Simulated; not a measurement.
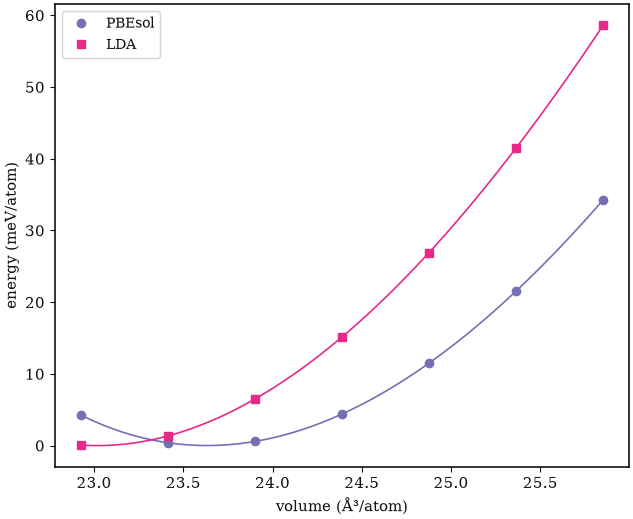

Plotted: energy against volume, with one curve for each functional, for SnS (space group Fm-3m).

Method: plane-wave DFT, no spin polarisation; energies at scaled volumes of the given cell, shape and fractions fixed, counted from the fit's minimum, third-order Birch-Murnaghan fit. All runs: no spin polarisation.

```csv
setting,value
k mesh,8×8×8
occupations,Fermi–Dirac
smearing width,0.05 eV
potentials,built-in PAW
wave cutoff,420 eV
density cutoff,1680 eV
```

Give the values behind the plot as a table.

PBEsol:
```json
{"volume (Å³/atom)": "22.93", "energy (meV/atom)": "4.26"}
{"volume (Å³/atom)": "23.41", "energy (meV/atom)": "0.40"}
{"volume (Å³/atom)": "23.90", "energy (meV/atom)": "0.57"}
{"volume (Å³/atom)": "24.39", "energy (meV/atom)": "4.40"}
{"volume (Å³/atom)": "24.88", "energy (meV/atom)": "11.49"}
{"volume (Å³/atom)": "25.36", "energy (meV/atom)": "21.55"}
{"volume (Å³/atom)": "25.85", "energy (meV/atom)": "34.26"}
```

LDA:
```json
{"volume (Å³/atom)": "22.93", "energy (meV/atom)": "0.08"}
{"volume (Å³/atom)": "23.41", "energy (meV/atom)": "1.35"}
{"volume (Å³/atom)": "23.90", "energy (meV/atom)": "6.50"}
{"volume (Å³/atom)": "24.39", "energy (meV/atom)": "15.14"}
{"volume (Å³/atom)": "24.88", "energy (meV/atom)": "26.91"}
{"volume (Å³/atom)": "25.36", "energy (meV/atom)": "41.50"}
{"volume (Å³/atom)": "25.85", "energy (meV/atom)": "58.61"}
```

Wall times with 2 atoms in the input: LDA single point (7 runs), 0.64 to 0.69 s each; PBEsol single point (7 runs), 0.69 to 0.95 s each; LDA equation of state, 4.6 s; PBEsol equation of state, 5.7 s. They ran on 2 threads of Arm Neoverse V2. This isn't a like-for-like benchmark. The hosts were shared, and the program was a development build.
